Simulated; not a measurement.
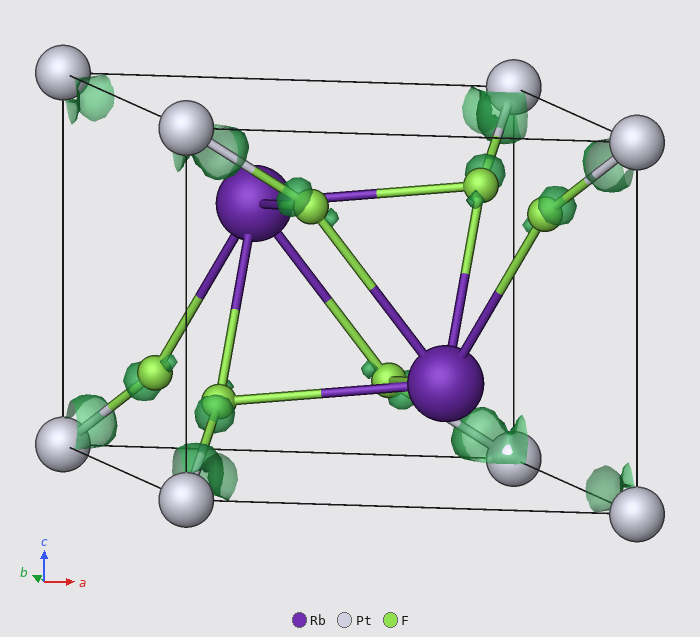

Figure. Rb2PtF6. Density of the Kohn–Sham states from +2.7 to +3.3 eV about the valence-band maximum (the bottom of the conduction band), scaled to one electron a cell: green surface at 0.15 1/Å³, in the conventional cell seen slightly off an axis.

Space group P-3m1; the calculation finds a residual pressure of about 3 GPa at this fixed cell. Spin-orbit coupling, left out here, splits and shifts the levels of such heavy elements, by tenths of an eV up to several eV. The cell comes from a database of computed structures, not from a measurement.

Theory: DFT PBE, scalar-relativistic, plane waves, PAW.

In a PAW calculation such maps are meaningful between the atoms, not at the nuclei.

Input file:

```
crystal:
  lattice:
    - [5.9250218599, 0.0, 0.0]
    - [-2.96251093, 5.1312194487, 0.0]
    - [0.0, 0.0, 4.7658028]
  atoms:
    - { symbol: Rb, position: [0.33333333, 0.66666667, 0.71097632] }
    - { symbol: Rb, position: [0.66666667, 0.33333333, 0.28902368] }
    - { symbol: Pt, position: [0.0, 0.0, 0.0] }
    - { symbol: F, position: [0.83977076, 0.16022924, 0.77721968] }
    - { symbol: F, position: [0.83977076, 0.67954152, 0.77721968] }
    - { symbol: F, position: [0.32045848, 0.16022924, 0.77721968] }
    - { symbol: F, position: [0.16022924, 0.83977076, 0.22278032] }
    - { symbol: F, position: [0.16022924, 0.32045848, 0.22278032] }
    - { symbol: F, position: [0.67954152, 0.83977076, 0.22278032] }
basis:
  ecutwfc: 420
  fft_grid_basis: typed
kpoints:
  mp_grid: { grid: [6, 6, 6] }
hamiltonian:
  xc: pbe
  pseudopotentials: { kind: paw }
scf:
  occupations: { method: gaussian, width: 0.05 }
  n_extra_bands: 9
output:
  forces: true
  stress: false
  eigenvalues: true
  bader: false
  write_density: false
  volumetric_format: npy
  band_densities:
    - { e_range: [-1.93, -1.32] }
    - { e_range: [1.32, 1.93] }
    - { e_range: [1.3, 1.66] }
    - { e_range: [-1.68, -1.3] }
    - { e_range: [-4.38, -3.3] }
    - { e_range: [-5.47, -4.85] }
  dos:
    e_range: [-30, 8]
    de: 0.02
    method: { smearing: { sigma: 0.03, scheme: gaussian } }
    projected: { site_lists: { F: [F], Pt: [Pt], Rb: [Rb] } }
checkpoint:
  read: start.run
  write: ck
  compress: false
  write_wavefunctions: false
  write_every: 100000
```

Run with:

```sh
dft run input.yaml --threads 2 --pin off --max-ram 4096MiB --backend cpu --events-out ev --progress --plain --runs-dir out
```

The picture shows the conventional cell (a = 5.93 Å, b = 5.93 Å, c = 4.77 Å, α = 90.00°, β = 90.00°, γ = 120.00°).

Q: What is the character of these states?

A: Projected on a minimal set of atomic orbitals (Löwdin), they are Pt 5d (55 %) and F 2p (40 %). In space (atomic cells sized by Bader volumes) the density divides as Pt about 50 %, F about 50 % and Rb little. It nearly vanishes midway along the shortest F–Rb contact. Little of the density lies between the atoms' surroundings.

Timing: of two timed runs behind this (inputs of 9 atoms), the shorter took 8.4 s of wall time and the longer 36 s, on 2 threads of Arm Neoverse V1. The hosts were shared, and the program was a development build.
